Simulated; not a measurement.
# Co: 5 runs along one coordinate

System: Co (2 atoms in the cell).
Method: DFT PBEsol, scalar-relativistic, plane waves, PAW, spin-polarised.

The 5 runs differ only in the geometry, by a strain of the cell at fixed fractional positions. Against run 3, the strain is εxx = η and εyy = η. The structure derives from a Materials Project entry.

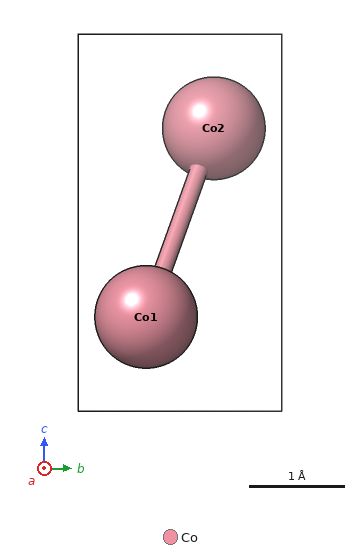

Figure 1. The structure of run 3 (ball-and-stick view of the cell of the calculation, along the a axis; atoms are numbered from 1 in the order of the input).

**Input of run 3**
```yaml
crystal:
  lattice:
    - [2.4687009975, 0.0, 0.0]
    - [-1.2343504987, 2.1379577782, 0.0]
    - [0.0, 0.0, 3.969471087]
  atoms:
    - { symbol: Co, position: [0.6666666667, 0.3333333333, 0.25], spin: 1.8 }
    - { symbol: Co, position: [0.3333333333, 0.6666666667, 0.75], spin: 1.8 }
basis:
  ecutwfc: 420
kpoints:
  mp_grid: { grid: [30, 30, 16] }
hamiltonian:
  xc: pbesol
scf:
  occupations: { method: gaussian, width: 0.15 }
output:
  forces: true
  stress: true
  eigenvalues: true
  populations: true
magnetization:
  spin_polarized: true
```

Command:
```bash
dft run input.yaml --threads 1 --pin off --max-ram 2560MiB --backend cpu --events-out ev --progress --plain --runs-dir out
```

Run 2 differs from it as follows:
```diff
-    - [2.4687009975, 0.0, 0.0]
-    - [-1.2343504987, 2.1379577782, 0.0]
+    - [2.431854714, 0.0, 0.0]
+    - [-1.215927357, 2.1060479606, 0.0]
```

**Results, with one run withheld**

| run | strain parameter η (%) | free energy per atom, from the lowest run given (meV) | pressure (GPa) |
| --- | --- | --- | --- |
| 1 | −2.4876 | 16.00 | 11.16 |
| 2 | −1.4925 | ? | ? |
| 3 | 0.0000 | 0.00 | −2.40 |
| 4 | 0.9950 | 7.49 | −6.79 |
| 5 | 1.4925 | 13.79 | −8.78 |

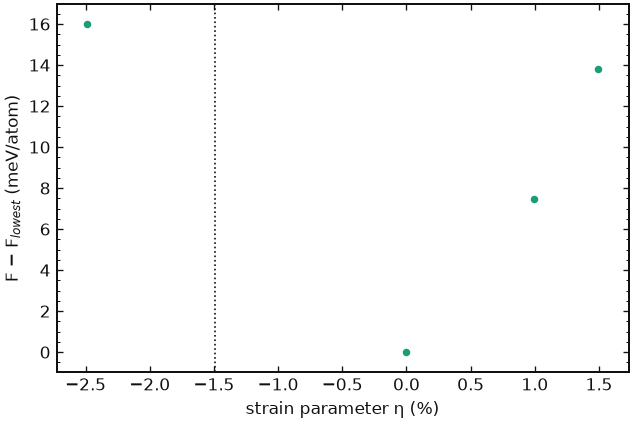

Figure 2. Free energy per atom of the runs given; the dotted line marks run 2.

Estimate the energy of run 2 from the others.

A quadratic polynomial in the coordinate, fitted to the 4 runs given, misses them by at most 0.16 meV per atom. With x = η − 0.0000, it reads F = 0.073489 + 3.3829 x + 3.9323 x² (meV per atom). At run 2 it gives 3.78 meV per atom, and the run itself gives 3.12. The fit has its minimum at η = −0.4301 %. So low a polynomial doesn't follow these energies more closely.

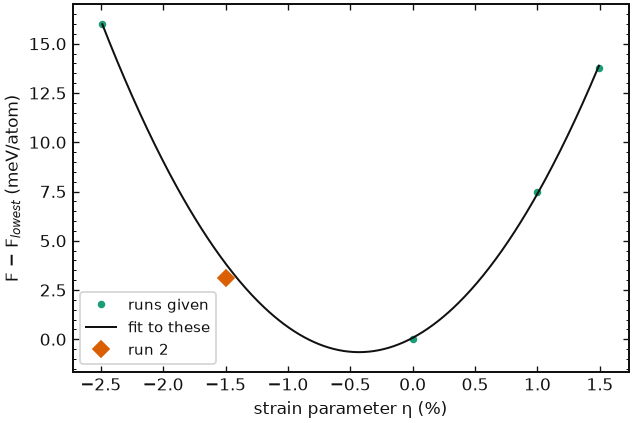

Figure 3. The fit and the withheld run.

**Output, shortened to warnings, some set-up lines, iterations and results (run 2)**
```
Basis set: ecut = 420 eV, 391 PW (Γ), exchange–correlation on 36×36×54 points (8 copies of the dense FFT grid, shifted against one another)
Symmetry: 24 space group operations
k-points: 819 of 14400
Initial density: superposition of atomic densities (chi_scale 0.1, normalization cell)
[...]
SCF iter   1: F=—  HF=-10185.612826 eV  |F-HF|=—  |Δ(HF+E_count)|=         —  Δρ=1.02e-1 (↑7.49e-2 ↓1.02e-1)  dr2=3.55e0  dr2_m=5.76e-2  M=3.167 μB ∫|m|=3.277 μB  β_m=0.30  …
SCF iter   2: F=—  HF=-10184.430494 eV  |F-HF|=—  |Δ(HF+E_count)|=    1.18e0  Δρ=4.55e-2 (↑1.32e-2 ↓4.55e-2)  dr2=2.57e-1  dr2_m=1.31e-1  M=3.300 μB ∫|m|=3.454 μB  β_m=0.35  …
SCF iter   3: F=—  HF=-10185.042938 eV  |F-HF|=—  |Δ(HF+E_count)|=   6.12e-1  Δρ=2.45e-2 (↑2.45e-2 ↓9.39e-3)  dr2=2.28e-2  dr2_m=4.62e-2  M=3.257 μB ∫|m|=3.449 μB  β_m=0.52  …
SCF iter   4: F=—  HF=-10185.703450 eV  |F-HF|=—  |Δ(HF+E_count)|=   6.61e-1  Δρ=2.16e-2 (↑2.16e-2 ↓8.03e-3)  dr2=9.03e-2  dr2_m=9.82e-3  M=3.192 μB ∫|m|=3.417 μB  β_m=0.76  …
SCF iter   5: F=—  HF=-10185.975652 eV  |F-HF|=—  |Δ(HF+E_count)|=   2.72e-1  Δρ=5.87e-3 (↑5.87e-3 ↓1.13e-3)  dr2=5.75e-3  dr2_m=1.09e-3  M=3.135 μB ∫|m|=3.389 μB  β_m=0.88  …
SCF iter   6: F=—  HF=-10185.986542 eV  |F-HF|=—  |Δ(HF+E_count)|=   1.09e-2  Δρ=1.22e-3 (↑1.22e-3 ↓5.02e-4)  dr2=8.44e-5  dr2_m=1.34e-4  M=3.123 μB ∫|m|=3.385 μB  β_m=0.90  …
SCF iter   7: F=—  HF=-10185.986870 eV  |F-HF|=—  |Δ(HF+E_count)|=   3.28e-4  Δρ=2.80e-4 (↑4.84e-5 ↓2.80e-4)  dr2=1.07e-5  dr2_m=3.49e-6  M=3.121 μB ∫|m|=3.385 μB  β_m=0.95  …
SCF iter   8: F=—  HF=-10185.986875 eV  |F-HF|=—  |Δ(HF+E_count)|=   5.32e-6  Δρ=7.13e-5 (↑2.68e-5 ↓7.13e-5)  dr2=3.09e-7  dr2_m=4.31e-7  M=3.121 μB ∫|m|=3.386 μB  β_m=0.98  …
SCF iter   9: F=—  HF=-10185.986875 eV  |F-HF|=—  |Δ(HF+E_count)|=   9.29e-8  Δρ=9.45e-6 (↑4.83e-6 ↓9.45e-6)  dr2=6.63e-9  dr2_m=8.43e-9  M=3.121 μB ∫|m|=3.386 μB  β_m=0.99  …
SCF iter  10: F=-10185.986875 eV  HF=-10185.986875 eV  |F-HF|=9.82e-11  |Δ(HF+E_count)|=  2.95e-10  Δρ=6.41e-7 (↑3.19e-7 ↓6.41e-7)  dr2=9.21e-11  dr2_m=7.55e-12  M=3.121 μB …
SCF 1 converged in 10 iterations: F = -10185.986875 eV  dr2 = 9.21e-11
SCF converged after 10 iterations
Magnetization: 3.1213 μB (18.5606 up, 15.4394 down)
Absolute magnetization: 3.3874 μB (∫|ρ↑−ρ↓|, with the PAW one-centre terms)
Spin contamination: 0.0433 ħ² per cell (⟨S²⟩ above its minimum at these occupations)
Per-site moments (μB) at R_I (Å): [(1.6220883902584329, 1.00284858079804), (1.6220883902584327, 1.00284858079804)]
Free energy (F): -10185.986875 eV
Harris-Foulkes:  -10185.986875 eV  (|F-HF|=9.82e-11)
Internal energy: -10185.968491 eV  (E = F + TS)
E sigma→0 (E₀):  -10185.977683 eV
Entropy (-TS):   -0.018384 eV (-9.192 meV/atom)
Fermi energy:    20.014063 eV
--- Per-component energies (eV) ---
  E_band       = -442.582513
  E_kinetic    = 911.560938
  E_local      = -5476.677056  (includes V_loc(G=0)·N_el)
  E_nonlocal   = 911.032220
  E_hartree    = 2298.446159
  E_xc         = -316.962007
  E_vxc        = -410.977154  (∫ρ·V_xc dr)
  E_paw        = -2965.328536  (= ΣΔE_a)
  E_vpaw       = -974.413193  (= ΣTr[D̂ρ^β])
  E_aug_tail   = 0.000108  (compensation charges beyond the density's cutoff)
  E_ewald      = -5548.417156
  E_core_change = 0.376838  (= ΣΔE_core)
  E_smearing   = -0.018384  (= −TS)
  E_closure    = 0.000000  (closes the sum)
  Σ components = -10185.986875   (vs F -10185.986875, Δ=0.00e0)
--- Forces (eV/Å), atoms counted from 1 ---
  atom   1  Co    -0.00000000    -0.00000000     0.00000000
  atom   2  Co     0.00000000     0.00000000     0.00000000
  max |Σ_I F_I| component: 0.00e0 eV/Å
--- Stress (GPa, compression-positive) ---
        6.514871       0.000000       0.000000
        0.000000       6.514871       0.000000
        0.000000       0.000000       2.779723
  P = ⅓ Tr σ = 5.2698 GPa (52.698 kbar)
--- Löwdin populations: 2 sites ---
  site symbol       q [e]    m [muB]
     0     Co     16.7828     1.6164
     1     Co     16.7828     1.6164
  spilling = 0.012775 (of n_electrons = 34.000000)
```

Run times: 5 timed runs behind this (PBEsol single point; inputs of 2 atoms) took 63 to 65 s of wall time each (median 64 s), on one thread of Intel Xeon Platinum 8259CL (Skylake/Cascade Lake). The hosts were shared, so the times are rough. The program was a development build.
